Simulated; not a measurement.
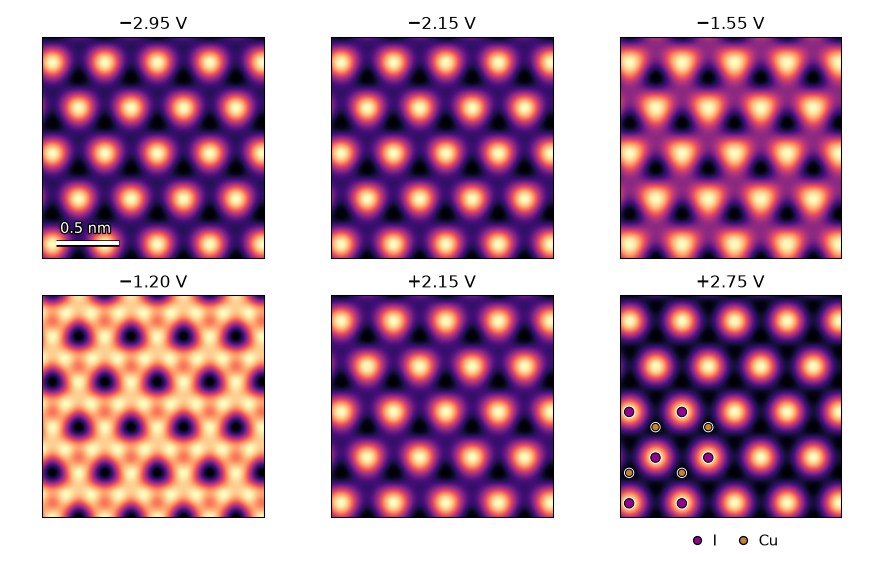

Constant-height images of CuI(001) (P-3m1 bulk, the cell from a database of computed structures, not from a measurement, 8 atomic planes (those closer than 0.6 Å count as one), 11 Å, I-terminated) at 6 sample biases, each on its own colour scale; the last has the atoms seen from above drawn over one corner (deeper ones smaller).

Model: Tersoff–Hamann, s-wave tip, no tip–sample forces. Zero bias is put in the middle of the gap by convention. Bias windows are sharp sums over the levels of the k mesh.

Computed with DFT PBE+D3(BJ), scalar-relativistic, plane waves, PAW. Cutoff 420 eV, 15 × 15 k-points, Gaussian smearing 0.05 eV, dipole correction. The slab is a cut without reconstruction beyond its cell, at the source's lattice constants, with its lower half held fixed and the rest relaxed. No spin polarisation (the relaxation was started with spin and lost its moment; a magnetic state may still lie lower). No Hubbard term. Spin–orbit coupling is left out; with I it can shift levels and gaps.

```cif
data_structure
_symmetry_space_group_name_H-M 'P 1'
_symmetry_Int_Tables_number 1
_cell_length_a 4.1286
_cell_length_b 4.1286
_cell_length_c 28.2882
_cell_angle_alpha 90.000
_cell_angle_beta 90.000
_cell_angle_gamma 120.000
_cell_volume 417.59
loop_
_atom_site_label
_atom_site_type_symbol
_atom_site_fract_x
_atom_site_fract_y
_atom_site_fract_z
_atom_site_occupancy
I1 I 0.66667 0.33333 0.30048 1
Cu1 Cu 0.33333 0.66667 0.34404 1
Cu2 Cu 0.66667 0.33333 0.39160 1
I2 I 0.33333 0.66667 0.43517 1
I3 I 0.66667 0.33333 0.55056 1
Cu3 Cu 0.33333 0.66667 0.59375 1
Cu4 Cu 0.66667 0.33333 0.64184 1
I4 I 0.33333 0.66667 0.68538 1
```

The last single point, restarted from the relaxation's density, took 2.4 min on 2 threads of Arm Neoverse N1, with other jobs on the host, peak memory 1.1 GiB.

**How do the images change with bias?**

```tsv
bias	height (Å)	bright/dark	brightest over
−2.95 V	4.0	2.2	top I atoms
−2.15 V	4.0	2.3	top I atoms
−1.55 V	4.0	1.7	top I atoms
−1.20 V	4.0	2	points 1.3 Å to the side of the top I atoms
+2.15 V	4.0	1.3	top I atoms
+2.75 V	4.0	1.3	top I atoms
```

On its k mesh the slab has a gap of 1.89 eV, inside which this model gives no current; semilocal functionals usually make such gaps too small.
